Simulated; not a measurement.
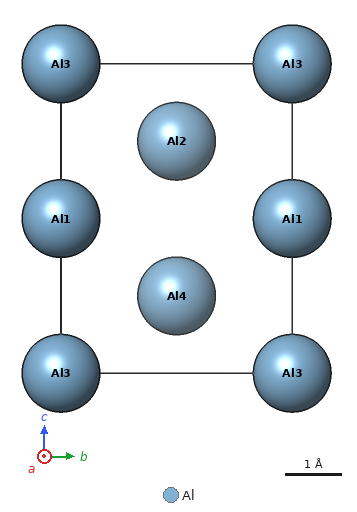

Starting structure of a crystal of Al (set up in C2/m). A spheres-only model of the reduced cell, seen along the a axis. Lengths and directions refer to the drawn axes.

Case: film's bulk on the substrate's plane, third vector and atoms relaxed.

These are results of an electronic-structure code, DFT PBE, scalar-relativistic, plane waves, PAW, not measurements.

Input
```yaml
crystal:
  lattice:
    - [5.243168379, 0.0, 0.0]
    - [0.0, 5.5743817492, 0.0]
    - [-1.747722793, 0.0, 2.2883566149]
  atoms:
    - { symbol: Al, position: [0.0, 0.5, 0.0] }
    - { symbol: Al, position: [0.5, 0.75, 0.0] }
    - { symbol: Al, position: [0.0, 0.0, 0.0] }
    - { symbol: Al, position: [0.5, 0.25, 0.0] }
basis:
  ecutwfc: 420
kpoints:
  mp_grid: { grid: [7, 6, 15] }
hamiltonian:
  xc: pbe
scf:
  occupations: { method: gaussian, width: 0.1 }
output:
  forces: true
  stress: true
  eigenvalues: true
relax:
  adjacent_minimum: "off"
  f_tol: 0.01
  max_steps: 50
  cell: { fix: [a, b, gamma], stress_tol: 0.1 }
```

Launched with:
```bash
dft run input.yaml --threads 8 --pin off --max-ram 20480MiB --backend cpu --events-out ev --progress --plain --runs-dir out
```

Q: Predict the outcome.

A: The energy falls by 2.8 meV per atom in 2 accepted moves (3 points after the start). All forces vanish by symmetry, so only the cell relaxes. Pressure: −0.51 GPa at the start and −0.54 GPa at the end. At 1 point the geometry stayed and the basis and grid were re-selected for the new cell (energy shift of less than 0.05 meV per atom at most each time). No atom moves by more than 0.005 Å relative to the cell. The drawn cell changes at constant volume: a 2.879 → 2.840 Å (−1.4 %), b 4.178 → 4.233 Å (+1.3 %), c unchanged at 5.574 Å, γ 94.2° → 93.6°. Near-neighbour distances that change, for instance: Al1–Al1 2.879 → 2.840 Å, Al1–Al2 2.818 → 2.839 Å. The space group stays C2/m (No. 12). The run took 7.7 s on 8 threads of Intel(R) Xeon(R) Processor @ 2.70GHz, on a shared host, peak memory 0.55 GiB.

The end point in the same view:

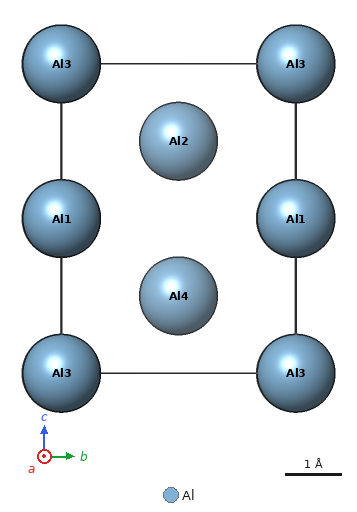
